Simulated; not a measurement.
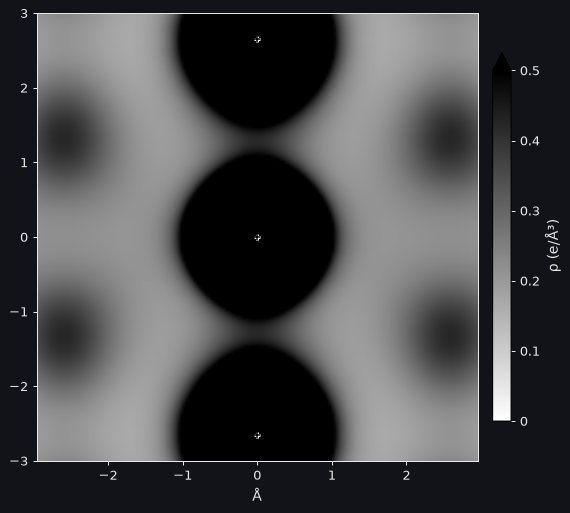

The valence electron density on a plane through atoms (crosses mark nuclei in the plane).

All numbers below come from DFT r2SCAN, scalar-relativistic, plane waves, PAW.

Candidates:
A. C, a = 2.59 Å, b = 4.49 Å, c = 6.01 Å, α = 90.00°, β = 90.00°, γ = 90.00°. Space group Fmmm; computed pressure about −38 GPa in this cell.
B. TaRu, a = 3.31 Å, b = 5.21 Å, c = 4.16 Å, α = 90.00°, β = 90.00°, γ = 90.00°. Space group Cmmm; a structure from a database of computed crystals, not necessarily the ambient phase; changed on purpose from its base cell (strain +0.1125 x Voigt [0, 1, 0, 0, 0, 0], atoms carried along); computed pressure about −21 GPa in this cell; computed without spin polarisation.

Which candidate gave the map?

Answer. Candidate B: TaRu on the (101) plane of the conventional cell, which holds Ta and Ru. Ta–Ru (2.66 Å): ρ is about 0.42 e/Å³ halfway.

Time and hardware: of two timed runs behind this (r2SCAN single point; inputs of 2 atoms), the shorter needed 12 s of wall time and the longer 2.1 min, on one thread of Arm Neoverse V2 or Intel Xeon at 2.5 GHz (Skylake/Cascade Lake). The hosts were shared, so the times are rough. The program was a development build.
